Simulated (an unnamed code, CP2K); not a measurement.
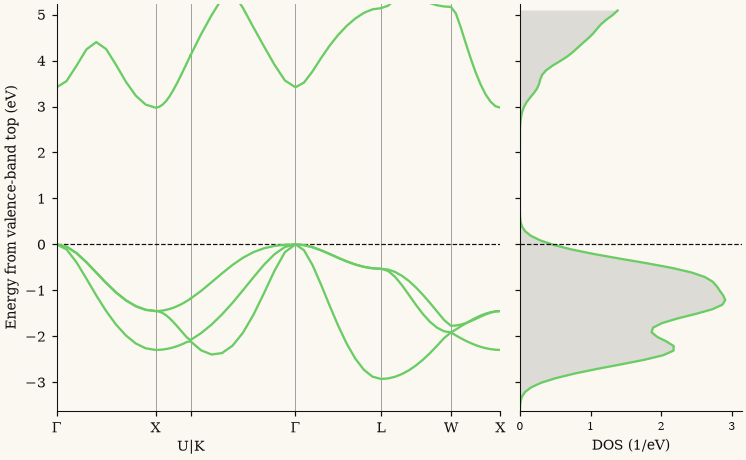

Band structure and density of states. Energies are counted from the top of the valence band. The DOS curve is built from the levels of the k mesh with Gaussians 0.55 eV wide, which also blur the band edges; ripples of that width can come from the mesh.

Question: Which system does the plot belong to?
A. antifluorite-type Li2Se, space group Fm-3m, 3 atoms in the primitive cell, relaxed with r2SCAN (cubic a = 5.987 Å); PBE
B. fcc Cu, space group Fm-3m (No. 225), 1 atom in the primitive cell (cubic a = 3.615 Å); LDA
C. As, space group Cmce (No. 64), 4 atoms in the primitive cell (a = 5.74 Å, b = 5.74 Å, c = 4.47 Å, α = 90.00°, β = 90.00°, γ = 143.29°); PBEsol

Answer: A. The material is gapped. The gap along this path is 2.97 eV and indirect, from the valence-band top at Γ to the conduction-band bottom at X; the smallest direct gap is 3.42 eV, at Γ. Three bands meet at the valence-band top at Γ: it is triply degenerate (spin aside). The direct gaps are 3.42 eV at Γ and 4.42 eV at X. A face-centred cubic lattice: the path Γ–X–U|K–Γ–L–W–X runs through the special points of its Brillouin zone.

Computed with the unnamed code: PBE, unnamed-code PAW set, no spin polarisation, no spin-orbit coupling, 8×8×8 k mesh, 420 eV cutoff, Fermi-Dirac smearing of 0.02 eV.

Spin-orbit coupling is left out, which matters for Se. LDA, GGA and most meta-GGA functionals understate gaps. The cell comes from a database of computed structures, and whether it is the stable form of this composition wasn't checked.

Wall times: PBE band structure in the unnamed code (3 atoms), 1.8 s on 2 threads of AMD EPYC 7R13 (Zen 3); PBEsol band structure in the unnamed code (4 atoms), 11 s on 2 threads of Arm Neoverse V2. Each time covers all that its run computed. The hosts were shared, and the unnamed code was a development build.
